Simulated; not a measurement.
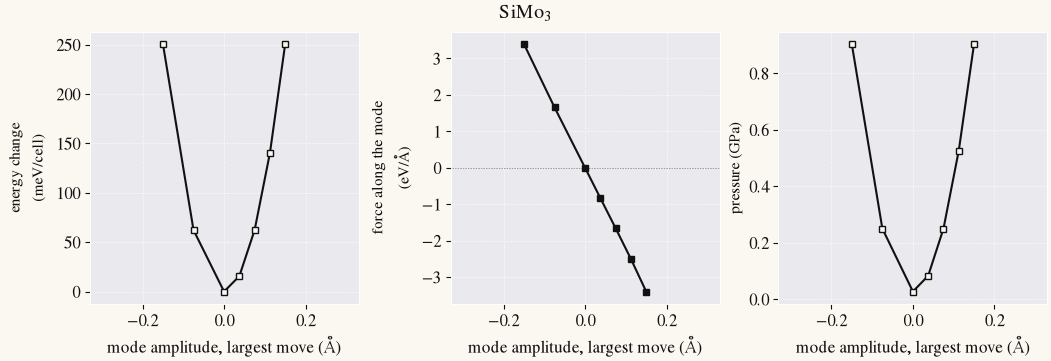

The figure shows the energy change, force along the mode and pressure against mode amplitude for SiMo₃, space group Pm-3n (No. 223).

Structure:
```xyz
8
Lattice="4.8616 0.0000 0.0000 0.0000 4.8616 0.0000 0.0000 0.0000 4.8616" Properties=species:S:1:pos:R:3 pbc="T T T"
Si    0.0000    0.0000    0.0000
Si    2.4308    2.4308    2.4308
Mo    1.2154    0.0000    2.4308
Mo    2.4308    3.6462    0.0000
Mo    3.6462    0.0000    2.4308
Mo    2.4308    1.2154    0.0000
Mo    0.0000    2.4308    3.6462
Mo    0.0000    2.4308    1.2154
```

Displacement pattern for amplitude 1 (x, y, z for each atom, in the order of the cell):
```json
{"atom": "Si1", "x": "0.00", "y": "0.31", "z": "0.00"}
{"atom": "Si2", "x": "0.00", "y": "0.31", "z": "0.00"}
{"atom": "Mo3", "x": "0.00", "y": "0.46", "z": "0.00"}
{"atom": "Mo4", "x": "0.00", "y": "-1.00", "z": "0.00"}
{"atom": "Mo5", "x": "0.00", "y": "0.46", "z": "0.00"}
{"atom": "Mo6", "x": "0.00", "y": "-1.00", "z": "0.00"}
{"atom": "Mo7", "x": "0.00", "y": "0.46", "z": "0.00"}
{"atom": "Mo8", "x": "0.00", "y": "0.46", "z": "0.00"}
```

Method: a normal mode of the cell frozen into a crystal at growing amplitude, by plane-wave density functional theory with PAW datasets, free energies less that of the undisturbed cell, pressure positive in compression; scalar-relativistic. Level: PBEsol, no spin polarisation.

| setting | value |
| --- | --- |
| wave cutoff | 420 eV |
| k mesh | 8×8×8 |
| occupations | Gaussian |
| smearing width | 0.15 eV |
| k shift | (0, 0, 0) (mesh steps) |
| start | relaxed |

The points at mode amplitude −0.225, −0.075, 0.15 and 0.3 follow from computed ones by symmetry.

The points at mode amplitude −0.3000 Å, −0.2250 Å, 0.1875 Å, 0.2250 Å, 0.2625 Å and 0.3000 Å are left out of the plot. What values does the calculation give there?

```json
{"mode amplitude, largest move (Å)": "-0.3000", "energy change (meV/cell)": "1049.8", "force along the mode (eV/Å)": "7.3", "pressure (GPa)": "3.334"}
{"mode amplitude, largest move (Å)": "-0.2250", "energy change (meV/cell)": "576.9", "force along the mode (eV/Å)": "5.3", "pressure (GPa)": "1.951"}
{"mode amplitude, largest move (Å)": "0.1875", "energy change (meV/cell)": "395.7", "force along the mode (eV/Å)": "-4.3", "pressure (GPa)": "1.381"}
{"mode amplitude, largest move (Å)": "0.2250", "energy change (meV/cell)": "576.9", "force along the mode (eV/Å)": "-5.3", "pressure (GPa)": "1.951"}
{"mode amplitude, largest move (Å)": "0.2625", "energy change (meV/cell)": "795.0", "force along the mode (eV/Å)": "-6.3", "pressure (GPa)": "2.605"}
{"mode amplitude, largest move (Å)": "0.3000", "energy change (meV/cell)": "1049.8", "force along the mode (eV/Å)": "-7.3", "pressure (GPa)": "3.334"}
```

Run times: 9 of the runs behind this (PBEsol single point; inputs of 8 atoms) took 28 to 86 s of wall time each (median 70 s), on 2 threads of AMD EPYC (Zen 3). Launch command: `dft run input.yaml --threads 2 --pin off --max-ram 5120MiB --backend cpu --events-out ev --progress --plain --runs-dir out`. The hosts were shared with other jobs. The program was a development build.
